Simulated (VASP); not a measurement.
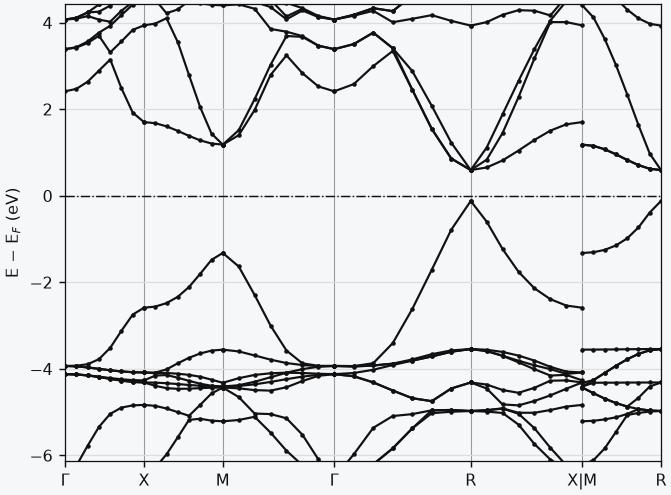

Band structure. Energies are counted from the Fermi level.

Calculation on cubic perovskite-type CsSnBr3, space group Pm-3m (No. 221), 5 atoms in the cell; cubic a = 5.765 Å.

Computed with VASP: HSE06, VASP PAW PBE potentials, release 64 (Cs_sv, Sn_d, Br), no spin polarisation, no spin-orbit coupling, 4×4×4 k mesh, 520 eV cutoff, Gaussian smearing of 0.02 eV.

**Is there a gap? Give its size, its kind and where the band edges lie.**

The bands leave a gap. The gap along this path is 0.71 eV and direct: both edges lie at R.

**How many bands meet at the valence-band top?**

The top valence level at R is a single band, not degenerate (spin aside).

**What are the direct gaps at X, R and Γ?**

The direct gaps are 4.29 eV at X, 0.71 eV at R and 6.35 eV at Γ.

**How much do the top valence band and the lowest conduction band disperse along the path?**

The top valence band spans 3.8 eV and the lowest conduction band 2.8 eV.

The PAW data sets were made with another functional. Spin-orbit coupling is left out, which matters for Sn and Br. The cell was derived from a database entry in an earlier step, so it needn't be the measured one.

Timing: the HSE06 band structure behind this (5 atoms in its input) took 3.3 h on one MPI rank of Intel Xeon Platinum 8488C (Sapphire Rapids). The command was `mpirun -np 1 vasp_std > vasp.out`. The host was shared with other jobs.
